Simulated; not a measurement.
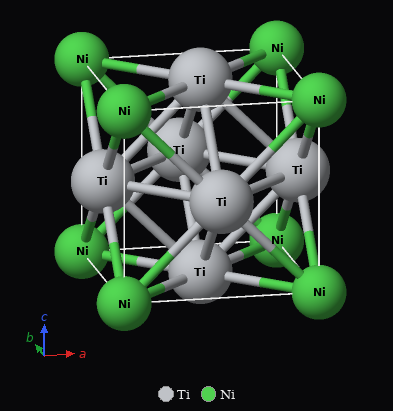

View slightly off an axis, drawn as a ball-and-stick model. Atoms at the boundary of the conventional unit cell (the box) are drawn once for each face, edge or corner they touch. Cell: a = 3.94 Å, b = 3.94 Å, c = 3.94 Å, α = 90.00°, β = 90.00°, γ = 90.00°.

Source of the structure: a structure listed in the Materials Project. Earlier steps of the study may have refined or changed the cell and positions. It was the input of a calculation with the program.

Question: Summary of the structure:

Answer: It has the composition Ti3Ni. It belongs to space group Pm-3m (No. 221) and has a primitive cubic lattice. Structure type: Cu₃Au (L1₂) type. The cell has 4 atoms, namely 3 Ti, 1 Ni. The neighbours of Ti are eight Ti and four Ni in a cuboctahedral arrangement (about 2.8 Å to Ti, 2.8 Å to Ni). Ni is coordinated by twelve Ti in a cuboctahedral arrangement at about 2.8 Å. The bonds build a three-dimensional framework.

All computed values are from the program, DFT LDA, scalar-relativistic, plane waves, PAW. Settings: a cutoff energy of 420 eV, a 10×10×10 k-point grid, Gaussian smearing of 0.1 eV, no spin polarisation (a spin-restricted run, not always the ground state).

Question: What is the band gap, if any?

Answer: No gap: in this calculation bands cross the Fermi level.

Question: How charged are the atoms, by the Bader scheme?

Answer: Ti +0.52 e; Ni -1.57 e.

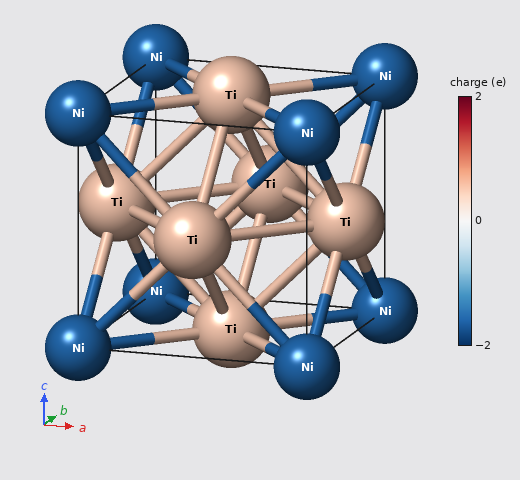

The atoms coloured by those charges. The run's cell of 4 atoms is drawn.

Question: Has the structure come to rest?

Answer: No. All forces vanish to within 0.01 eV/Å. The pressure is -10.3 GPa, so the cell would contract.

Timing: the LDA single point behind this (4 atoms in its input) took 49 s (wall time) on one thread of Intel Xeon Platinum 8259CL (Skylake/Cascade Lake). The command was `dft run input.yaml --threads 1 --pin off --max-ram 2560MiB --backend cpu --events-out ev --progress --plain --runs-dir out`. The host was shared with other jobs. The program was a development build.
